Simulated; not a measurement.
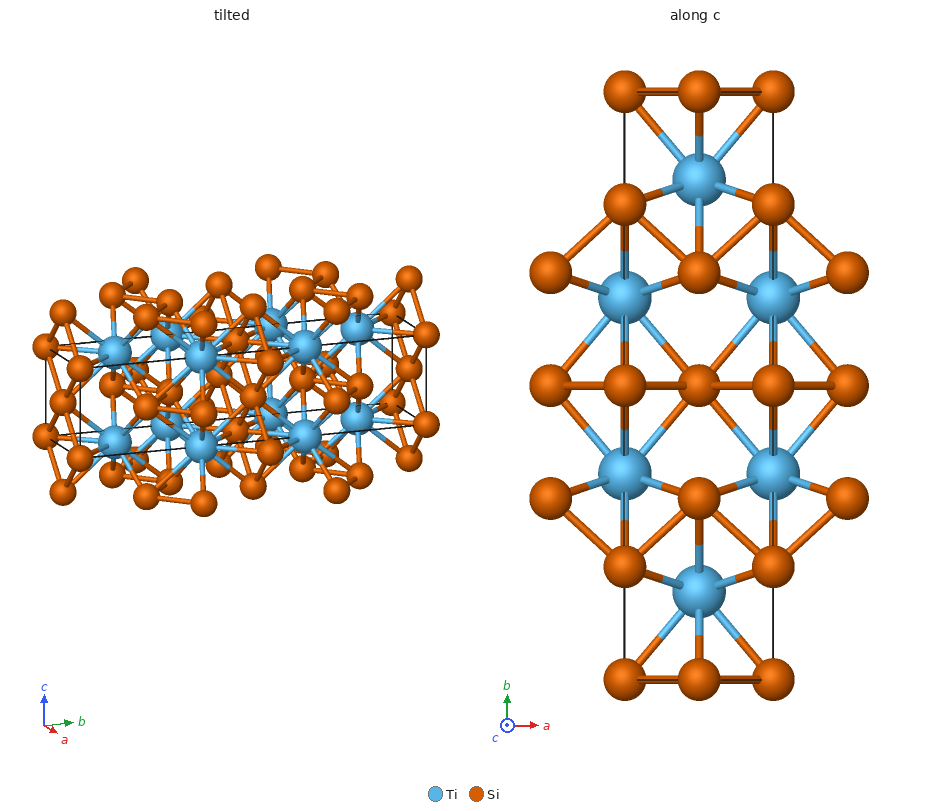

The crystal in a ball-and-stick representation, seen slightly off an axis and along the c axis. The conventional unit cell is drawn as a box. Some atoms of the next cells are drawn as well.

Chemical formula TiSi2. The space group is Cmmm (No. 65); the lattice is base-centred orthorhombic. The cell comprises 4 formula units: 4 Ti, 8 Si. Ti is surrounded by ten Si. Si takes three kinds of site: 2a with four Ti and four Si in a distorted cubic arrangement; 4j with six Ti and two Si; 2c with four Ti and four Si in a distorted cubic arrangement. Not all metal-metal contacts are counted. The bonds build a three-dimensional framework.

The initial geometry was a structure as deposited in the Crystallography Open Database, with elements exchanged, so it need not be a known form of the compound. The structure drawn was relaxed with DFT PBEsol, scalar-relativistic, plane waves, PAW.

The PBEsol cell relaxation behind this (6 atoms in its input) took 80 s (wall time) on one thread of Intel Xeon Platinum 8488C (Sapphire Rapids), with a peak memory of 0.64 GiB. The host was shared with other jobs. The program was a development build.
